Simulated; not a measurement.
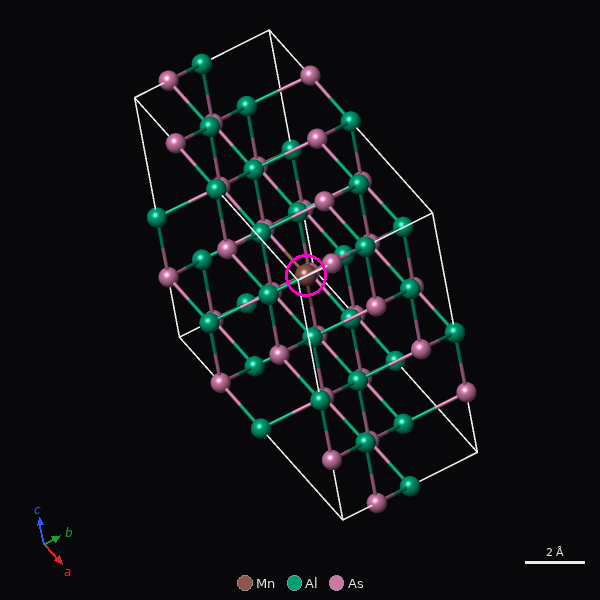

Structure drawing (ball-and-stick), viewed slightly off an axis. The parallelepiped is the supercell. The host is AlAs, in a cell of 32 sites, and the cell carries a charge of -1. A ring marks the defect's site.

Name the defect and give its surroundings.

Answer. Manganese on an aluminium site (a substitutional impurity). It is bonded to four As in a tetrahedral arrangement at about 2.5 Å.

Level of theory and settings: DFT PBE, scalar-relativistic, plane waves, PAW, a cutoff energy of 420 eV, a 2×2×2 mesh of k-points, Gaussian smearing of 0.01 eV, collinear spins.

Is there a net spin in the supercell?

Answer. Yes, 5.0 μB in the cell.

The atoms were relaxed in the host's cell with DFT PBE, scalar-relativistic, plane waves, PAW.

Timing: the PBE relaxation behind this (32 atoms in its input) took 87 s of wall time on 4 threads of Intel Xeon 6975P-C (Granite Rapids), with a peak memory of 3.1 GiB. The machine was shared, so the time is rough. The program was a development build.
